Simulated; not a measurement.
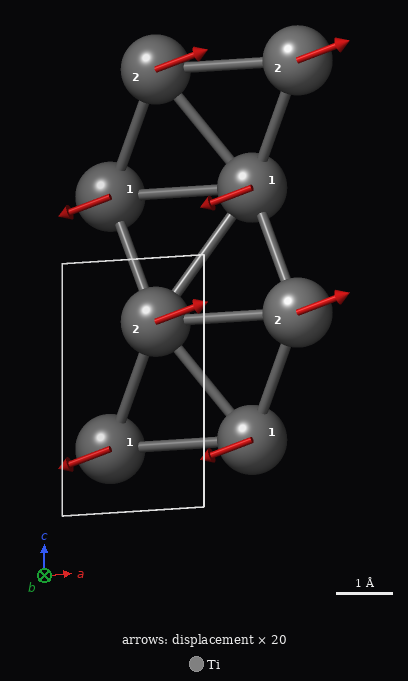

This is a relaxation of crystalline Ti (set up in P-1). The starting structure is drawn; red arrows show the displacements, 20 times their true length.

Style: ball-and-stick. Shown: the cell of the calculation, repeated 2 × 1 × 2 with one cell outlined, along the b axis.

Case: all atoms moved at random, sigma 0.02 Å for each component, cell strained at random, sigma 0.03; relaxed back.

These are results of DFT PBEsol, scalar-relativistic, plane waves, PAW, not measurements. Settings: plane-wave cutoff 420 eV; k-point mesh 12 × 12 × 8; occupations gaussian; smearing width 0.15 eV; no spin polarisation; atoms relaxed in a fixed cell; force threshold 0.01 eV/Å; at most 80 steps.

**Describe the change and its energy.**

The largest moves, 0.054 Å, are those of Ti1 and Ti2. Ti1 goes roughly along [−3 0 −1]. The lattice vectors keep their values. Among the contacts that change: Ti1–Ti2 2.993 → 2.910 Å, Ti1–Ti2 (another image) 2.785 → 2.861 Å, Ti1–Ti2 (another image) 2.893 → 2.931 Å, Ti1–Ti2 (another image) 2.762 → 2.731 Å. The space group, which depends on the tolerance, stays P-1 (No. 2). After 2 geometry steps the energy has fallen by 8.3 meV per cell of the calculation. The largest force component goes from 0.14 to 0.0025 eV/Å. Cost: 31 s on 1 thread of Intel(R) Xeon(R) 6975P-C (Granite Rapids), on a shared host, peak memory 0.58 GiB.
